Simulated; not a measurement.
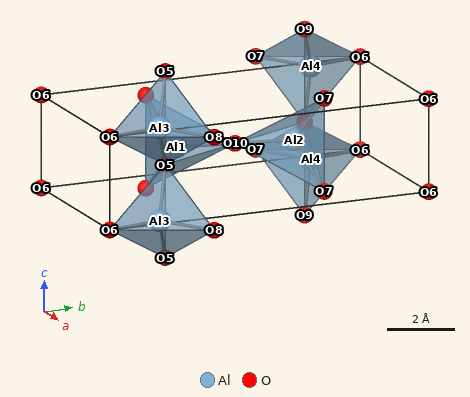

The input geometry of run 1 (polyhedral view of the cell of the calculation, seen slightly off an axis; polyhedra are completed across the faces of the cell; atoms are numbered from 1 in the order of the input).

## Al2O3: a failed or faulty run and its cure

System: Al2O3 (Pnnm, 10 atoms in the cell).
Method of run 1: DFT, PBE, plane waves, PAW.

The structure derives from a Materials Project entry. Text and figures count atoms from 1; the logs count them from 0 in places.

## Input, run 1
```yaml
crystal:
  lattice:
    - [5.0891507616, 0.0, 0.0]
    - [0.0, 10.4798201472, 0.0]
    - [0.0, 0.0, 2.9046832212]
  atoms:
    - { symbol: Al, position: [0.4317423466, 0.3295573566, 0.5] }
    - { symbol: Al, position: [0.5682576534, 0.6704426434, 0.5] }
    - { symbol: Al, position: [0.9317423466, 0.1704426434, 0.0] }
    - { symbol: Al, position: [0.0682576534, 0.8295573566, 0.0] }
    - { symbol: O, position: [0.7545470293, 0.2269610254, 0.5] }
    - { symbol: O, position: [0.0, 0.0, 0.0] }
    - { symbol: O, position: [0.7454529707, 0.7269610254, 0.0] }
    - { symbol: O, position: [0.2545470293, 0.2730389746, 0.0] }
    - { symbol: O, position: [0.2454529707, 0.7730389746, 0.5] }
    - { symbol: O, position: [0.5, 0.5, 0.5] }
basis:
  ecutwfc: 420
kpoints:
  mp_grid: { grid: [6, 4, 8] }
  KSPACING: 60
hamiltonian:
  xc: pbe
scf:
  occupations: { method: gaussian, width: 0.05 }
  max_iter: 50
output:
  forces: true
  eigenvalues: true
  stress: true
```

Launched with:
```bash
dft run input.yaml --threads 2 --pin off --max-ram 5120MiB --backend cpu --events-out ev --progress --plain --runs-dir out
```

Hardware: 2 threads of Intel Xeon @ 2.50GHz (Skylake/Cascade Lake), 189 GiB of memory available, shared host.

## Output (run 1)
```
Error: YAML parse error: error: line 21 column 3: unknown field `KSPACING`, expected one of mp_grid, list, band_path, initial_grid, further_shifts
  --> <input>:21:3
   |
19 | kpoints:
20 |   mp_grid: { grid: [6, 4, 8] }
21 |   KSPACING: 60
   |   ^ unknown field `KSPACING`, expected one of mp_grid, list, band_path, initial_grid, further_shifts
22 | hamiltonian:
23 |   xc: pbe
   |
```

Q: What should be changed in this input?

A: The input was spoiled on purpose: a keyword of another program (`kpoints.KSPACING`). The program refused the input: “YAML parse error: error: line 21 column 3: unknown field `KSPACING`, expected one of mp_grid, list, band_path, initial_grid, further_shifts --> <input>:21:3 | 19 | kpoints: 20 | mp_grid: { grid: [6, 4, 8] } 21 | KSPACING: 60 | ^ unknown field `KSPACING`, expected one of mp_grid, list, band_path, initial_grid, …”

A run of the same system that converges differs from this input as follows (lines with − go, lines with + come):
```diff
-  KSPACING: 60
-  max_iter: 50
```

## Output, shortened to warnings, some set-up lines, iterations and results (run 2)
```
Basis set: ecut = 420 eV, 3027 PW (Γ), exchange–correlation on 72×144×40 points (8 copies of the dense FFT grid, shifted against one another)
Symmetry: 8 space group operations
k-points: 60 of 192
Initial density: superposition of atomic densities (neutral atoms: chi_scale 0, normalization atom), corrected by the library's trained network
[...]
SCF iter   1: F=—  HF=-5567.145274 eV  |F-HF|=—  |Δ(HF+E_count)|=         —  Δρ=2.28e-3  dr2=6.08e-3  ethr=1.77e-3  ⟨swp⟩=6.4  Hψ=10193  notcnv=0  defer=46
SCF iter   2: F=—  HF=-5567.146899 eV  |F-HF|=—  |Δ(HF+E_count)|=   1.63e-3  Δρ=1.16e-3  dr2=1.58e-3  ethr=1.27e-5  ⟨swp⟩=2.7  Hψ=3948  notcnv=0  defer=209
SCF iter   3: F=—  HF=-5567.146333 eV  |F-HF|=—  |Δ(HF+E_count)|=   5.67e-4  Δρ=5.74e-4  dr2=5.77e-4  ethr=3.28e-6  ⟨swp⟩=2.2  Hψ=2748  notcnv=0  defer=97
SCF iter   4: F=—  HF=-5567.146111 eV  |F-HF|=—  |Δ(HF+E_count)|=   2.21e-4  Δρ=1.33e-4  dr2=4.48e-5  ethr=1.20e-6  ⟨swp⟩=2.0  Hψ=3051  notcnv=0  defer=97
SCF iter   5: F=—  HF=-5567.146372 eV  |F-HF|=—  |Δ(HF+E_count)|=   2.60e-4  Δρ=7.37e-5  dr2=8.24e-6  ethr=9.34e-8  ⟨swp⟩=2.0  Hψ=2819  notcnv=0  defer=97
SCF iter   6: F=—  HF=-5567.146375 eV  |F-HF|=—  |Δ(HF+E_count)|=   3.27e-6  Δρ=3.32e-5  dr2=1.18e-6  ethr=1.72e-8  ⟨swp⟩=2.2  Hψ=2946  notcnv=0  defer=97
SCF iter   7: F=-5567.146375 eV  HF=-5567.146375 eV  |F-HF|=3.73e-8  |Δ(HF+E_count)|=   1.27e-7  Δρ=4.30e-6  dr2=2.65e-8  ethr=2.08e-10  ⟨swp⟩=7.2  Hψ=9268  notcnv=0
SCF 1 converged in 7 iterations: F = -5567.146375 eV  dr2 = 2.65e-8
SCF converged after 7 iterations
Free energy (F): -5567.146375 eV
Harris-Foulkes:  -5567.146375 eV  (|F-HF|=3.73e-8)
Internal energy: -5567.146375 eV  (E = F + TS)
E sigma→0 (E₀):  -5567.146375 eV
Fermi energy:    3.782876 eV
--- Per-component energies (eV) ---
  E_band       = -223.248947
  E_kinetic    = 1148.307423
  E_local      = -3207.630445  (includes V_loc(G=0)·N_el)
  E_nonlocal   = 323.347067
  E_hartree    = 1211.600128
  E_xc         = -601.626820
  E_vxc        = -680.471364  (∫ρ·V_xc dr)
  E_paw        = -2818.826205  (= ΣΔE_a)
  E_vpaw       = -230.019361  (= ΣTr[D̂ρ^β])
  E_aug_tail   = 0.014976  (compensation charges beyond the density's cutoff)
  E_ewald      = -1622.332500
  E_smearing   = -0.000000  (= −TS)
  E_closure    = -0.000000  (closes the sum)
  Σ components = -5567.146375   (vs F -5567.146375, Δ=0.00e0)
--- Forces (eV/Å), atoms counted from 1 ---
  atom   1  Al     0.74668577     1.56789839    -0.00000000
  atom   2  Al    -0.74668577    -1.56789839     0.00000000
  atom   3  Al     0.74668577    -1.56789839    -0.00000000
  atom   4  Al    -0.74668577     1.56789839     0.00000000
  atom   5  O     -0.31259650     0.37018482     0.00000000
  atom   6  O      0.00000000     0.00000000     0.00000000
  atom   7  O      0.31259650     0.37018482    -0.00000000
  atom   8  O     -0.31259650    -0.37018482     0.00000000
  atom   9  O      0.31259650    -0.37018482    -0.00000000
  atom  10  O      0.00000000     0.00000000     0.00000000
  max |Σ_I F_I| component: 1.67e-16 eV/Å
--- Stress (GPa, compression-positive) ---
      -12.694185      -0.000000       0.000000
       -0.000000     -27.533638       0.000000
        0.000000       0.000000       4.831366
  P = ⅓ Tr σ = -11.7988 GPa (-117.988 kbar)
```

## The two runs side by side

```csv
quantity,run 1,run 2
outcome,refused,converged
free energy per atom (eV),–,−556.7146
gap on the mesh (eV),–,1.79
pressure (GPa),–,−11.80
volume per atom (Å³),–,15.49
largest force (eV/Å),–,1.737
SCF iterations,–,7
irreducible k-points,–,60
plane waves at Γ,–,3027
```
